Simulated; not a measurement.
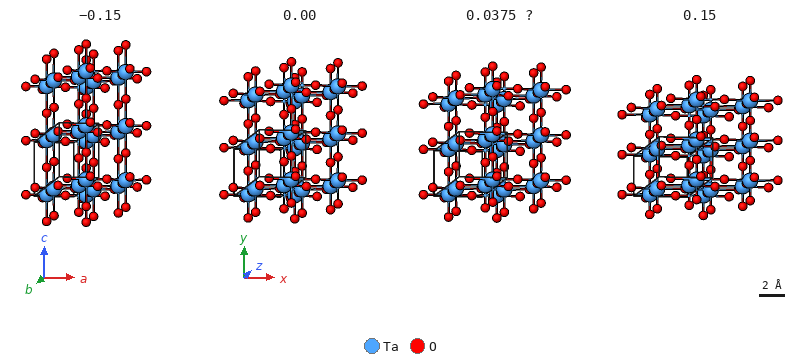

A crystal of Ta₂O₅ (P2/m): the cell is strained along x and oppositely along y, with the atoms kept at their fractional coordinates. x, y and z are the Cartesian axes of the input. Style: ball-and-stick. Shown: the conventional cell (2 times the calculation's cell), repeated 2 × 1 × 2 with one cell outlined, along the b axis, with a slight tilt. Lengths and directions refer to the drawn axes.

These are results of DFT r2SCAN, scalar-relativistic, plane waves, PAW, not measurements. Set-up: plane-wave cutoff 500 eV; k-point mesh 6 × 6 × 4; occupations gaussian; smearing width 0.05 eV; no spin polarisation. Energies (free energies at the smearing named) are counted from the relaxed crystal.

| strain | ΔE (meV/atom) |
| --- | --- |
| −0.1500 | 1161 |
| −0.1125 | 628 |
| −0.0750 | 274 |
| −0.0375 | 68 |
| 0.0000 | 0 |
| 0.0375 | ? |
| 0.0750 | 309 |
| 0.1125 | 753 |
| 0.1312 | 1071 |
| 0.1500 | 1469 |

> One row is withheld. What is its energy?

A straight line between the two neighbours gives 154 meV/atom. A cubic through the four nearest rows (−0.0375, 0.0000, 0.0750, 0.1125) gives, with Lagrange weights, (−0.1667)(68) + (0.6667)(0) + (0.6667)(309) + (−0.1667)(753) = 69 meV/atom. The calculation gives 73 meV/atom, so the cubic is 4 meV/atom too low and the straight line 81 meV/atom too high, as the curve bends upwards here.

The whole profile:

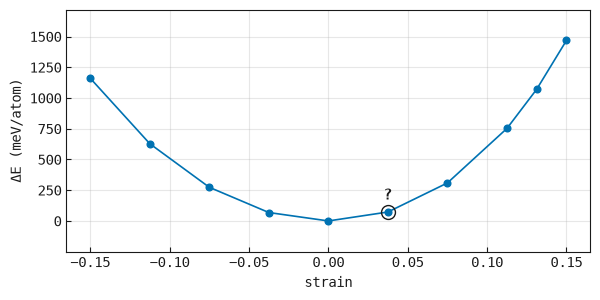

Time and hardware: 10 of the runs behind this (r2SCAN single point; inputs of 7 atoms) took 9.2 to 17 s of wall time each (median 13 s), on 2 threads of Intel Xeon 6975P-C (Granite Rapids) or Intel Xeon Platinum 8259CL (Skylake/Cascade Lake). Launch command: `dft run input.yaml --threads 2 --pin off --max-ram 5120MiB --backend cpu --events-out ev --progress --plain --runs-dir out`. The hosts were shared, and the program was a development build.
